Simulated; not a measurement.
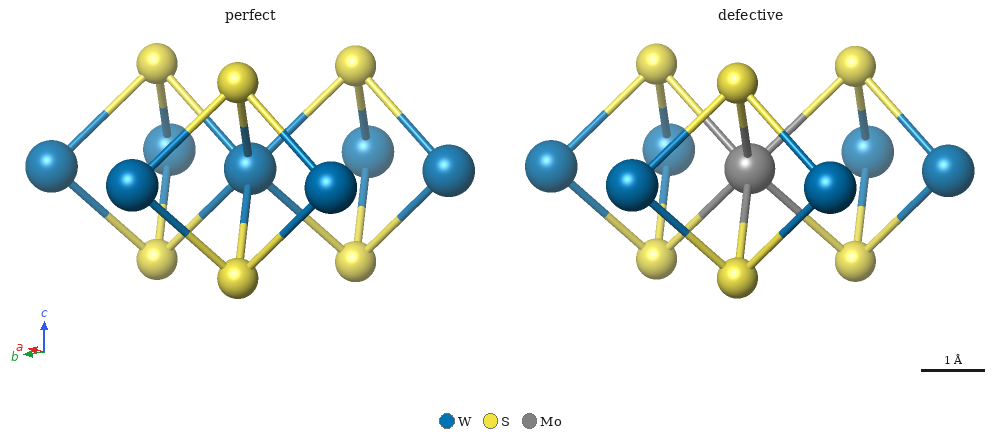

Left: perfect WS2. Right: the same region with one point defect, after relaxing the atoms in a supercell of 39 sites. Style: ball-and-stick. Shown: the atoms within 3.8 Å of one point, from a free direction.

These are results of DFT PBE, scalar-relativistic, plane waves, PAW, not measurements. Set-up: plane-wave cutoff 420 eV; k-point mesh 2 × 2 × 2; occupations gaussian; smearing width 0.01 eV; mesh shifted by (0.5, 0.5, 0.5); collinear spin. The cell is small and the k-mesh coarse, so the numbers are rough. A uniform background neutralises the charged cell. The axes drawn are those of the host's conventional cell.

### Which defect is it?

A tungsten atom is replaced by molybdenum.

The charge state of the cell is +1.

### What does the relaxation do around it?

In the host the W atom has 6 S at 2.42 Å; the Mo atom ends with 6 S at 2.42 Å.

Time and hardware: of two of the runs behind this (inputs of 39 atoms), the shorter took 8.5 s of wall time and the longer 5.6 min, on 4 threads of Intel Xeon 6975P-C (Granite Rapids) or virtual AMD Turin (Zen 5). The machines were shared, and the program was a development build.
